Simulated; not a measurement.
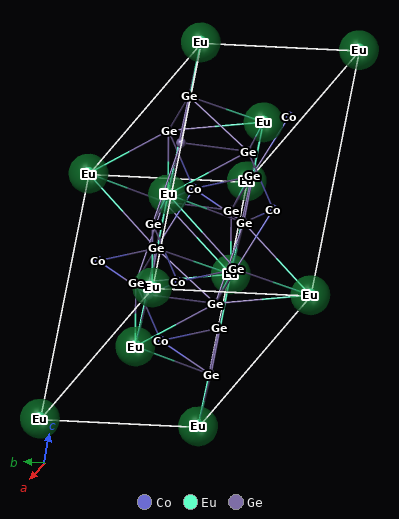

Figure 1: EuCoGe₃. Isosurfaces of the spin density at +1.5 (green) and −1.5 e/Å³ (red), seen at an oblique angle. Sticks mark near contacts.

Space group I4mm; a cell that goes back to a database of computed crystals (as listed there, or changed since), not necessarily the ambient phase; no Hubbard U on the f states and no spin–orbit coupling; spin-polarised.

The calculation used DFT PBEsol, scalar-relativistic, plane waves, PAW.

### Describe the spin distribution.

The largest spin moments sit on Eu: +6.6 μB (×5) in one cell of 25 atoms: parallel moments (a ferromagnetic arrangement) in this solution. The cell of the calculation (25 atoms) carries 33.7 μB of net spin moment. Only one sign reaches the isovalue.

The PBEsol single point behind this (25 atoms in its input) needed 73 s of wall time on 8 threads of Intel Xeon 6975P-C (Granite Rapids), with a peak memory of 5.5 GiB. The host was shared with other jobs. The program was a development build.
